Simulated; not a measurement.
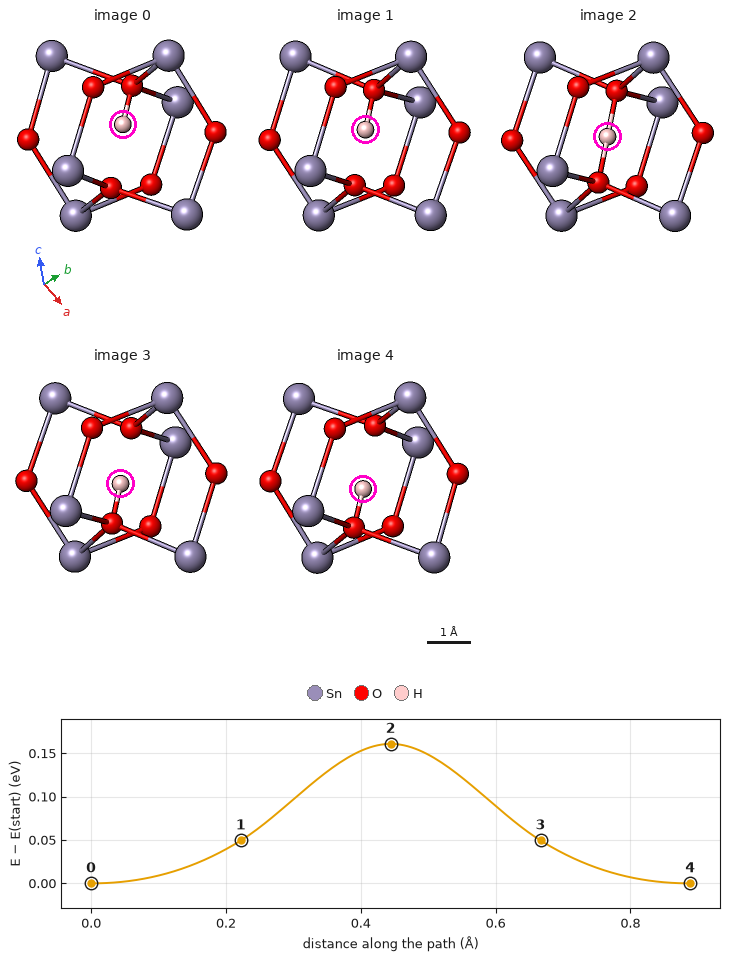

A nudged-elastic-band calculation for a defect cell of composition Sn4HO8 (13 atoms in the cell). Images are numbered from 0 (start) to 4 (end). Style: ball-and-stick. Shown: the atoms within 3.4 Å of the middle of the path, slightly off an axis. The moving atom is ringed, with any periodic copies. Bonds to atoms that aren't drawn are left out.

Level of theory: DFT PBE, scalar-relativistic, plane waves, PAW. Run with plane-wave cutoff 420 eV; k-point mesh 3 × 3 × 3; Gaussian smearing 0.02 eV; 3 movable images; climbing image.

Q: Read off the barrier and say what moves.

A: The H atom travels furthest, 0.71 Å from end to end, along [1 −2 −1], on a straight line. At the highest image its nearest neighbour (O) is 1.25 Å away, against 1.01 Å at the start, and the surrounding atoms stand up to 0.13 Å off the mean of their end positions. Breaking: H–O (1.01 → 1.75 Å). Forming: H–O (1.75 → 1.01 Å). The two ends have the same energy, and the highest point, image 2, lies 0.161 eV above the start. The band converged in 5 iterations, with a climbing image at the top.

Limits of the set-up: the cell has an odd number of electrons but was run without spin polarisation; the periodic images lie only 5.8 Å apart, so the values are limited by the cell's size.

Cost: 110 s on 4 threads of Intel(R) Xeon(R) Platinum 8259CL CPU @ 2.50GHz (Skylake/Cascade Lake) (shared host), peak memory 0.99 GiB.
